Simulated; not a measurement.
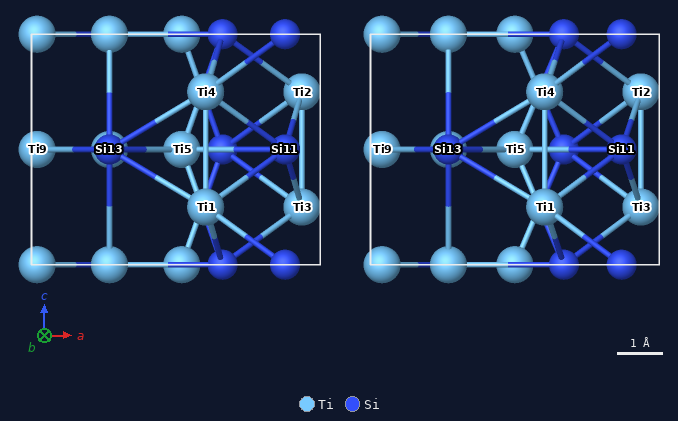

Two geometries of solid Ti₅Si₃ (set up in P6_3/mcm), drawn at one scale. One is the start of a relaxation, the other its converged end. Style: ball-and-stick. Shown: the cell of the calculation (origin shifted), along the b axis.

All numbers below come from an electronic-structure code, DFT, PBE, plane-wave PAW, default files, scalar-relativistic, frozen cores. Settings: plane-wave cutoff 420 eV; k-point mesh 5 × 5 × 7; occupations fermi dirac; smearing width 0.05 eV; no spin polarisation; potentials kind: paw, frozen_core: stored; atoms relaxed in a fixed cell; force threshold 0.02 eV/Å; at most 60 steps.

Which of the two is the end point?

The left one is the relaxed one. The largest moves, 0.15 Å, are those of Ti atoms. By element the largest moves are Ti 0.15 Å, Si 0.06 Å. The cell stays as it was. Some distances before and after: Ti–Ti 2.974 → 3.241 Å, Ti–Ti 3.221 → 3.126 Å, Si–Ti 2.762 → 2.669 Å, Si–Ti 2.876 → 2.788 Å. Bond angles that change, for instance: Si–Ti–Si 170.1° → 161.6°, Si–Ti–Si 127.6° → 135.6°, Si–Ti–Si 94.9° → 99.2°. The space group stays P6_3/mcm (No. 193). After 3 accepted moves (4 points after the start) the energy has fallen by 35.5 meV per atom. Largest force component: 1.2 eV/Å at the start, 0.0029 eV/Å at the end. 1 step only repeated the SCF at the same geometry.

Timing: the run behind this (16 atoms in its input) took 2.3 min (wall time) on one thread of Intel Xeon Platinum 8488C (Sapphire Rapids), with a peak memory of 0.77 GiB. Launch command: `dft run input.yaml --threads 1 --pin off --max-ram 3072MiB --backend cpu --events-out ev --progress --plain --runs-dir out`. The host was shared, so the time is rough. The program was a development build.
